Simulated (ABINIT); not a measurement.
# Positron calculation, with input and output: WS2 (part 1 of 2)

WS2 (P-6m2, 3 atoms in the cell), computed with Kohn-Sham DFT of a periodic cell, LDA, JTH PAW LDA v2.0, no spin polarisation (ABINIT 10.8.3).

The structure derives from a Materials Project entry. The run did not end well.

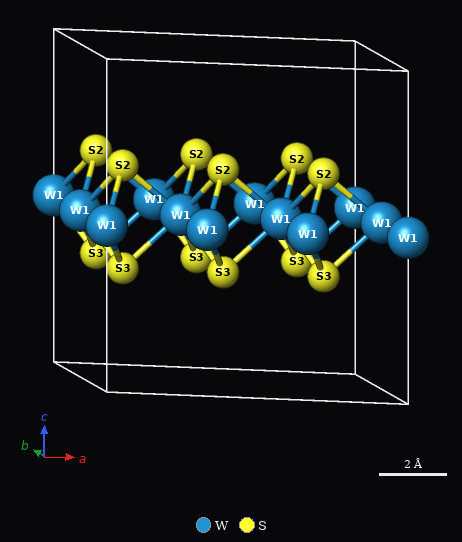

**Figure 1.** The structure (ball-and-stick view of the 3 × 2 repeat of the cell, with the vacuum cut short, seen slightly off an axis; atoms are numbered from 1 in the order of the input). An atom can appear more than once, as a periodic image. Near neighbours in the periodic cell (some may lie outside the picture): W has 6 S at 2.39 Å; S has 3 W at 2.39 Å.

Input:
```
# Datasets
ndtset 2

# Pseudopotentials
pp_dirpath "./"
pseudos "W.LDA_PW-JTH.xml, S.LDA_PW-JTH.xml"

# Structure
acell 3*1.0 Angstrom
rprim
     3.1270079000     0.0000000000     0.0000000000
    -1.5635039500     2.7080682800     0.0000000000
     0.0000000000     0.0000000000    16.9539499800
ntypat 2
znucl 74 16
natom 3
typat 1 2 2
chkprim 0
chksymtnons 0
tolsym 1.0e-6
xred
            0.0            0.0            0.0
            1/3            2/3   0.0920076900
            1/3            2/3   0.9079923100

# Plane-wave basis
ecut 20.0
pawecutdg 40.0
ecutsm 0.5

# Exchange and correlation
ixc 7

# SCF cycle
nstep 80

# Output
iomode 3
prteig 0
prtebands 0
prtwf 0

# Dataset 1: electrons
kptopt1 1
ngkpt1 7 7 1
nshiftk1 1
shiftk1 0.0 0.0 0.0
nband1 17
occopt1 3
tsmear1 0.05 eV
tolvrs1 1.0e-10
prtden1 1

# Dataset 2: positron in the electrons' density
positron2 1
ixcpositron2 11
getden2 1
kptopt2 0
nkpt2 1
kpt2 0.0 0.0 0.0
nband2 1
occopt2 2
occ2 1.0
posocc2 1.0
toldfe2 1.0e-7
nline2 10
nnsclo2 2
optforces2 0
optstress2 0
prtden2 0
```

Run on 1 thread of Arm Neoverse V2, 112 GiB of memory available, shared host.

Launch command:
```bash
abinit run.abi > log 2>&1
```

Log:
```
.Version 10.8.3 of ABINIT
 DATASET    1 : space group P-6 m 2 (#187); Bravais hP (primitive hexag.)
================================================================================
 Values of the parameters that define the memory need for DATASET  1.
     intxc =       0    ionmov =       0      iscf =      17    lmnmax =      18
     lnmax =       6     mgfft =     135  mpssoang =       3    mqgrid =    9122
     natom =       3  nloc_mem =       2    nspden =       1   nspinor =       1
    nsppol =       1      nsym =      12    n1xccc =       1    ntypat =       2
    occopt =       3   xclevel =       1
       mpw =        4174          nfft =       77760          nkpt =           8
 PAW method is used; the additional fine FFT grid is defined by:
   mgfftf=       192    nfftf =    248832
================================================================================
================================================================================

 DATASET    2 : space group P-6 m 2 (#187); Bravais hP (primitive hexag.)
================================================================================
 Values of the parameters that define the memory need for DATASET  2.
     intxc =       0    ionmov =       0      iscf =      17    lmnmax =      18
     lnmax =       6     mgfft =     135  mpssoang =       3    mqgrid =    9122
     natom =       3  nloc_mem =       2    nspden =       1   nspinor =       1
    nsppol =       1      nsym =      12    n1xccc =       1    ntypat =       2
    occopt =       2   xclevel =       1
       mpw =        2046          nfft =       77760          nkpt =           1
 PAW method is used; the additional fine FFT grid is defined by:
   mgfftf=       192    nfftf =    248832
================================================================================
================================================================================

--------------------------------------------------------------------------------
------------- Echo of variables that govern the present computation ------------
--------------------------------------------------------------------------------
 -outvars: echo values of preprocessed input variables --------
            acell      1.8897261259E+00  1.8897261259E+00  1.8897261259E+00 Bohr
              amu      1.83850000E+02  3.20660000E+01
          chkprim           0
      chksymtnons           0
             ecut      2.00000000E+01 Hartree
           ecutsm      5.00000000E-01 Hartree
           getden1          0
           getden2          1
              ixc           7
      ixcpositron1          1
      ixcpositron2         11
           jdtset        1    2
           kptopt1          1
           kptopt2          0
         kptrlatt        7    0    0      0    7    0      0    0    1
          kptrlen1     4.13643197E+01
          kptrlen2     3.00000000E+01
            natom           3
            nband1         17
            nband2          1
           ndtset           2
            ngfft          24      24     135
          ngfftdg          36      36     192
             nkpt1          8
             nkpt2          1
            nline1          4
            nline2         10
           nnsclo1          0
           nnsclo2          2
            nstep          80
             nsym          12
           ntypat           2
           occopt1          3
           occopt2          2
        optforces1          2
        optforces2          0
        optstress1          1
        optstress2          0
        pawecutdg      4.00000000E+01 Hartree
         positron1          0
         positron2          1
           prtden1          1
           prtden2          0
        prtebands           0
           prteig           0
            prtwf           0
            rprim      3.1270079000E+00  0.0000000000E+00  0.0000000000E+00
                      -1.5635039500E+00  2.7080682800E+00  0.0000000000E+00
                       0.0000000000E+00  0.0000000000E+00  1.6953949980E+01
           shiftk1     0.00000000E+00  0.00000000E+00  0.00000000E+00
           shiftk2     5.00000000E-01  5.00000000E-01  5.00000000E-01
          spgroup         187
           toldfe1     0.00000000E+00 Hartree
           toldfe2     1.00000000E-07 Hartree
           tolsym      1.00000000E-06
           tolvrs1     1.00000000E-10
           tolvrs2     0.00000000E+00
           tsmear1     1.83746611E-03 Hartree
           tsmear2     1.00000000E-02 Hartree
            typat      1  2  2
           useylm           1
           xangst      0.0000000000E+00  0.0000000000E+00  0.0000000000E+00
                      -5.7861269479E-17  1.8053788533E+00  1.5598937740E+00
                      -5.7861269479E-17  1.8053788533E+00  1.5394056206E+01
            xcart      0.0000000000E+00  0.0000000000E+00  0.0000000000E+00
                      -1.0934195261E-16  3.4116715863E+00  2.9477720184E+00
                      -1.0934195261E-16  3.4116715863E+00  2.9090550196E+01
             xred      0.0000000000E+00  0.0000000000E+00  0.0000000000E+00
                       3.3333333333E-01  6.6666666667E-01  9.2007690000E-02
                       3.3333333333E-01  6.6666666667E-01  9.0799231000E-01
            znucl       74.00000   16.00000

================================================================================

 chkinp: Checking input parameters for consistency, jdtset=   1.

 chkinp: Checking input parameters for consistency, jdtset=   2.

================================================================================
== DATASET  1 ==================================================================

--- !DatasetInfo
iteration_state: {dtset: 1, }
dimensions: {natom: 3, nkpt: 8, mband: 17, nsppol: 1, nspinor: 1, nspden: 1, mpw: 4174, }
cutoff_energies: {ecut:  20.0, pawecutdg:  40.0, }
electrons: {nelect:   2.60000000E+01, charge:   0.00000000E+00, occopt:   3.00000000E+00, tsmear:   1.83746611E-03, }
meta: {optdriver: 0, ionmov: 0, optcell: 0, iscf: 17, paral_kgb: 0, }
...

 Exchange-correlation functional for the present dataset will be:
  LDA: Perdew-Wang 92 LSD fit to Ceperley-Alder data - ixc=7
  J.P.Perdew and Y.Wang, PRB 45, 13244 (1992)

 Real(R)+Recip(G) space primitive vectors, cartesian coordinates (Bohr,Bohr^-1):
 R(1)=  5.9091885  0.0000000  0.0000000  G(1)=  0.1692280  0.0977038  0.0000000
 R(2)= -2.9545943  5.1175074  0.0000000  G(2)=  0.0000000  0.1954076  0.0000000
 R(3)=  0.0000000  0.0000000 32.0383222  G(3)=  0.0000000  0.0000000  0.0312126
 Unit cell volume ucvol=  9.6884898E+02 bohr^3
 Angles (23,13,12)=  9.00000000E+01  9.00000000E+01  1.20000000E+02 degrees

 Coarse grid specifications (used for wave-functions):

 getcut: wavevector=  0.0000  0.0000  0.0000  ngfft=  24  24 135
         ecut(hartree)=     20.000   => boxcut(ratio)=   2.01745

 Fine grid specifications (used for densities):

 getcut: wavevector=  0.0000  0.0000  0.0000  ngfft=  36  36 192
         ecut(hartree)=     40.000   => boxcut(ratio)=   2.10492

--- Pseudopotential description ------------------------------------------------
- pspini: atom type   1  psp file is ./W.LDA_PW-JTH.xml
 Pseudopotential format is: paw10
 basis_size (lnmax)=  6 (lmn_size= 18), orbitals=   0   0   1   1   2   2
 Spheres core radius: rc_sph= 2.41188978
 Shapefunction is BESSEL type: shapef(r,l)=aa(1,l)*jl(q(1,l)*r)+aa(2,l)*jl(q(2,l)*r)
 Radius for shape functions =  2.10354610
 Compensation charge density is not taken into account in XC energy/potential

- pspini: atom type   2  psp file is ./S.LDA_PW-JTH.xml
 Pseudopotential format is: paw10
 basis_size (lnmax)=  4 (lmn_size=  8), orbitals=   0   0   1   1
 Spheres core radius: rc_sph= 1.90380259
 Shapefunction is SIN type: shapef(r)=[sin(pi*r/rshp)/(pi*r/rshp)]**2
 Radius for shape functions =  1.40128485
 Compensation charge density is not taken into account in XC energy/potential

   1.35019237E+03                                ecore*ucvol(ha*bohr**3)
--------------------------------------------------------------------------------

================================================================================

--- !BeginCycle
iteration_state: {dtset: 1, }
solver: {iscf: 17, nstep: 80, nline: 4, wfoptalg: 10, }
tolerances: {tolvrs: 1.00E-10, }
...

     iter   Etot(hartree)      deltaE(h)  residm     nres2
 ETOT  1  -86.261348810488    -8.626E+01 9.358E+00 1.772E+01
 ETOT  2  -90.307483009686    -4.046E+00 2.859E-02 3.174E+01
 ETOT  3  -90.193921622858     1.136E-01 1.681E-02 5.544E+00
 ETOT  4  -90.178639876518     1.528E-02 3.269E-03 1.355E+00
 ETOT  5  -90.171938125319     6.702E-03 6.307E-04 5.924E-02
 ETOT  6  -90.171533452343     4.047E-04 4.297E-04 5.750E-02
 ETOT  7  -90.170854693408     6.788E-04 9.879E-05 9.738E-03
 ETOT  8  -90.170611070511     2.436E-04 4.893E-05 6.434E-03
 ETOT  9  -90.170364923816     2.461E-04 1.345E-05 3.725E-03
 ETOT 10  -90.170183601000     1.813E-04 6.098E-06 2.145E-03
 ETOT 11  -90.170088705473     9.490E-05 2.582E-06 1.519E-03
 ETOT 12  -90.170000085524     8.862E-05 7.745E-07 1.059E-03
 ETOT 13  -90.169971758614     2.833E-05 5.303E-07 9.218E-04
 ETOT 14  -90.169914262227     5.750E-05 1.038E-07 7.125E-04
 ETOT 15  -90.169885048092     2.921E-05 1.125E-07 5.904E-04
 ETOT 16  -90.169856258007     2.879E-05 4.631E-08 4.534E-04
 ETOT 17  -90.169841564585     1.469E-05 5.048E-08 3.520E-04
 ETOT 18  -90.169823243546     1.832E-05 1.757E-07 1.599E-04
 ETOT 19  -90.169834891357    -1.165E-05 1.508E-07 5.081E-05
 ETOT 20  -90.169862374742    -2.748E-05 1.575E-07 6.790E-06
 ETOT 21  -90.169868821158    -6.446E-06 2.154E-08 2.563E-07
 ETOT 22  -90.169868865780    -4.462E-08 2.217E-09 5.292E-07
 ETOT 23  -90.169868839064     2.672E-08 5.409E-10 5.267E-07
 ETOT 24  -90.169868860690    -2.163E-08 1.735E-10 1.295E-06
 ETOT 25  -90.169868855532     5.158E-09 6.681E-11 7.528E-08
 ETOT 26  -90.169868839850     1.568E-08 3.652E-11 5.853E-08
 ETOT 27  -90.169868862933    -2.308E-08 4.732E-11 5.261E-09
 ETOT 28  -90.169868860677     2.256E-09 4.755E-11 1.422E-08
 ETOT 29  -90.169868862862    -2.185E-09 1.626E-11 7.485E-09
 ETOT 30  -90.169868864575    -1.713E-09 2.391E-12 5.706E-09
 ETOT 31  -90.169868869610    -5.036E-09 7.893E-12 1.519E-09
 ETOT 32  -90.169868870716    -1.105E-09 2.652E-12 7.719E-10
 ETOT 33  -90.169868871210    -4.942E-10 8.109E-13 2.938E-10
 ETOT 34  -90.169868871355    -1.456E-10 2.164E-13 1.007E-10
 ETOT 35  -90.169868871349     6.040E-12 2.442E-13 9.810E-12

 At SCF step   35       nres2   =  9.81E-12 < tolvrs=  1.00E-10 =>converged.

 Cartesian components of stress tensor (hartree/bohr^3)
  sigma(1 1)= -7.03563356E-07  sigma(3 2)=  0.00000000E+00
  sigma(2 2)= -7.03564168E-07  sigma(3 1)=  0.00000000E+00
  sigma(3 3)= -5.33407153E-07  sigma(2 1)=  0.00000000E+00

--- !ResultsGS
iteration_state: {dtset: 1, }
comment   : Summary of ground state results
lattice_vectors:
- [  5.9091885,   0.0000000,   0.0000000, ]
- [ -2.9545943,   5.1175074,   0.0000000, ]
- [  0.0000000,   0.0000000,  32.0383222, ]
lattice_lengths: [   5.90919,    5.90919,   32.03832, ]
lattice_angles: [ 90.000,  90.000, 120.000, ] # degrees, (23, 13, 12)
lattice_volume:   9.6884898E+02
convergence: {deltae:  6.040E-12, res2:  9.810E-12, residm:  2.442E-13, diffor: null, }
etotal    :  -9.01698689E+01
entropy   :   0.00000000E+00
fermie    :  -1.21247940E-02
cartesian_stress_tensor: # hartree/bohr^3
- [ -7.03563356E-07,   0.00000000E+00,   0.00000000E+00, ]
- [  0.00000000E+00,  -7.03564168E-07,   0.00000000E+00, ]
- [  0.00000000E+00,   0.00000000E+00,  -5.33407153E-07, ]
pressure_GPa:   1.9031E-02
xred      :
- [  0.0000E+00,   0.0000E+00,   0.0000E+00,  W]
- [  3.3333E-01,   6.6667E-01,   9.2008E-02,  S]
- [  3.3333E-01,   6.6667E-01,   9.0799E-01,  S]
cartesian_forces: # hartree/bohr
- [ -0.00000000E+00,  -0.00000000E+00,  -0.00000000E+00, ]
- [ -0.00000000E+00,  -0.00000000E+00,  -5.31914104E-05, ]
- [ -0.00000000E+00,  -0.00000000E+00,   5.31914104E-05, ]
force_length_stats: {min:   0.00000000E+00, max:   5.31914104E-05, mean:   3.54609403E-05, }
...

 Integrated electronic density in atomic spheres:
```
